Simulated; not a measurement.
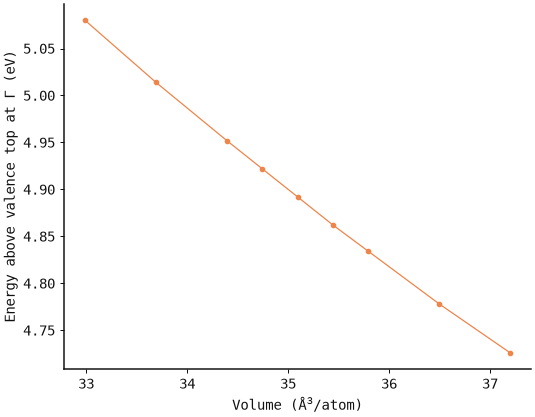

Lowest conduction level at Γ, counted from the valence-band top at Γ.

System: rocksalt RbCl, space group Fm-3m (No. 225), 2 atoms in the primitive cell. The cell is scaled uniformly. PBEsol, all-electron LAPW, no spin polarisation, no spin-orbit coupling, 7×7×7 k mesh, Fermi-Dirac smearing of 0.02 eV.

How does this level move from 32.99 Å³/atom to 37.20 Å³/atom?

Γ falls by 0.35 eV.

What is the deformation potential dE/d ln V?

A straight line against ln V has a slope of −2.9 eV at Γ.

The values:
```
       volume  Γ (eV)  pressure (GPa)
32.99 Å³/atom    5.08             1.1
33.69 Å³/atom    5.01             0.7
34.39 Å³/atom    4.95             0.3
34.74 Å³/atom    4.92             0.1
35.09 Å³/atom    4.89             0.0
35.45 Å³/atom    4.86            −0.2
35.80 Å³/atom    4.83            −0.3
36.50 Å³/atom    4.78            −0.6
37.20 Å³/atom    4.73            −0.9
```

LDA, GGA and most meta-GGA functionals understate gaps. A mesh with an odd division misses points of the zone boundary, where a smaller gap can lie.

Time and hardware: 9 timed runs behind this (inputs of 2 atoms) took 3 to 5.9 s of wall time each (median 4.5 s), on one thread of Arm Neoverse V2 or Intel Xeon 6975P-C (Granite Rapids). The hosts were shared, and the program was a development build.
